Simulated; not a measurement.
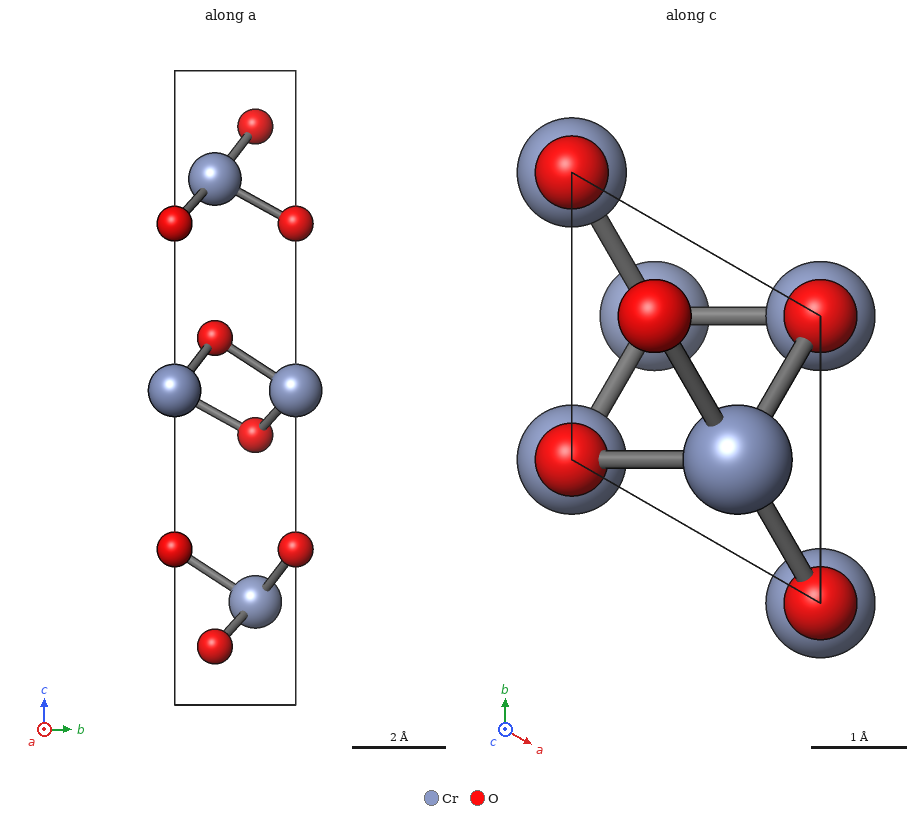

Structure drawing (ball-and-stick), viewed along the a axis and along the c axis. Lines trace the edges of the conventional unit cell.

CrO$_{2}$, space group R3m (No. 160), a = 3.02 Å, b = 3.02 Å, c = 13.72 Å, α = 90.00°, β = 90.00°, γ = 120.00°.

Setup: unnamed code, DFT PBE+D3(BJ), scalar-relativistic, plane waves, PAW; E_cut = 420 eV, k-points about 0.14 Å⁻¹ apart, Gaussian smearing of 0.1 eV, collinear spins. The state is ferromagnetic, in a cell of 3 atoms.

> Is the electronic structure metallic or gapped?

No gap: in this calculation bands cross the Fermi level.

> Would the cell expand or shrink if it could?

The computed pressure is -25.2 GPa (stretched: it would shrink). The stress isn't hydrostatic: its largest component is 26.8 GPa in size.

The cell started as a structure listed in the Materials Project. The cell was then strained or its atoms displaced on purpose. It was run through an electronic-structure code as a DFT input.

At this level of theory the cell isn't at rest (stretched, at -25 GPa and forces up to 2.8 eV/Å), so its distances can differ from those at equilibrium, the more so the softer the solid, and its magnetic state may change on relaxation.

Run time: the PBE+D3(BJ) single point behind this (3 atoms in its input) took 2.3 min of wall time on one thread of Intel Xeon at 2.7 GHz, with a peak memory of 0.98 GiB. The command was `dft run input.yaml --threads 1 --pin off --max-ram 2560MiB --backend cpu --events-out ev --progress --plain --runs-dir out`. The host was shared, and the program was a development build.
